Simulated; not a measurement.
This input was run:

```
crystal:
  lattice:
    - [9.401121307, 0.0, 0.0]
    - [0.0, 2.9594005195, 0.0]
    - [0.0, 0.0, 4.8867236777]
  atoms:
    - { symbol: Ti, position: [0.1365110972, 0.25, 0.9131101482] }
    - { symbol: Ti, position: [0.8634889028, 0.75, 0.0868898518] }
    - { symbol: Ti, position: [0.3634889028, 0.75, 0.4131101482] }
    - { symbol: Ti, position: [0.6365110972, 0.25, 0.5868898518] }
    - { symbol: O, position: [0.2646972349, 0.25, 0.6211638877] }
    - { symbol: O, position: [0.7353027651, 0.75, 0.3788361123] }
    - { symbol: O, position: [0.2353027651, 0.75, 0.1211638877] }
    - { symbol: O, position: [0.7646972349, 0.25, 0.8788361123] }
    - { symbol: O, position: [0.9736447403, 0.25, 0.2075646058] }
    - { symbol: O, position: [0.0263552597, 0.75, 0.7924353942] }
    - { symbol: O, position: [0.5263552597, 0.75, 0.7075646058] }
    - { symbol: O, position: [0.4736447403, 0.25, 0.2924353942] }
basis:
  ecutwfc: 500
kpoints:
  mp_grid: { grid: [4, 8, 6] }
  band_path:
    path:
      - [[0.0, 0.0, 0.0], [0.5, 0.0, 0.0], [0.5, 0.5, 0.0], [0.0, 0.5, 0.0], [0.0, 0.0, 0.0], [0.0, 0.0, 0.5], [0.5, 0.0, 0.5], [0.5, 0.5, 0.5], [0.0, 0.5, 0.5], [0.0, 0.0, 0.5]]
      - [[0.5, 0.0, 0.0], [0.5, 0.0, 0.5]]
      - [[0.0, 0.5, 0.0], [0.0, 0.5, 0.5]]
      - [[0.5, 0.5, 0.0], [0.5, 0.5, 0.5]]
    npoints: 10
hamiltonian:
  xc: r2scan
scf:
  occupations: { method: gaussian, width: 0.02 }
  n_extra_bands: 30
output:
  forces: true
  stress: true
  eigenvalues: true
  populations: true
  dos: { projected: true, de: 0.02, nscf_kmesh: { grid: [6, 12, 9] } }
  bader: false
  write_density: true
  write_potential: true
  elf: true
  volumetric_format: npy
```

Command:
```bash
dft run input.yaml --threads 2 --pin off --max-ram 5120MiB --backend cpu --events-out ev --progress --plain --runs-dir out
```

Predict the main features of the band structure and density of states. The path is Γ–X–S–Y–Γ–Z–U–R–T–Z|X–U|Y–T|S–R.

The bands leave a gap. The gap along this path is 2.96 eV and indirect, from the valence-band top at Γ to the conduction-band bottom between Y and Γ; the smallest direct gap is 3.08 eV, between Y and Γ. The top valence level at Γ is a single band, not degenerate (spin aside). The next level lies only 0.10 eV lower. The top valence band spans 1.1 eV and the lowest conduction band 0.5 eV. The direct gaps are 4.53 eV at S, 3.56 eV at X and 4.04 eV at Z.

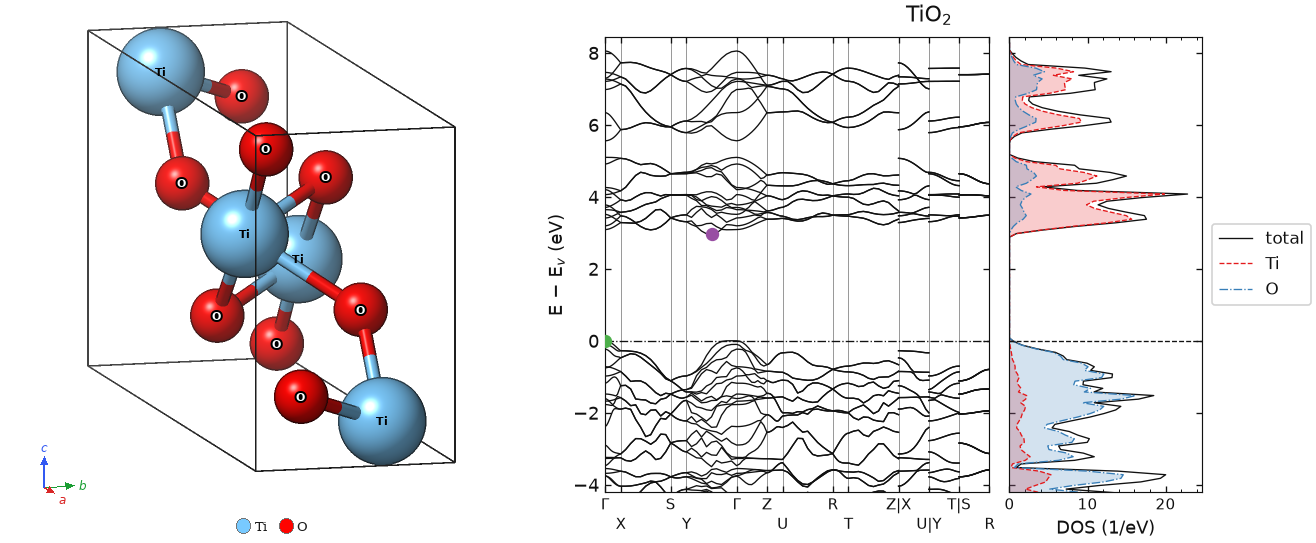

Band structure and density of states, beside the structure. Energies are counted from the top of the valence band. The partial curves are projected on Löwdin-orthogonalised atomic shells.

The r2SCAN single point behind this (12 atoms in its input) took 2.2 min (wall time) on 2 threads of Arm Neoverse V2, with a peak memory of 1.4 GiB. The host was shared, and the program was a development build.
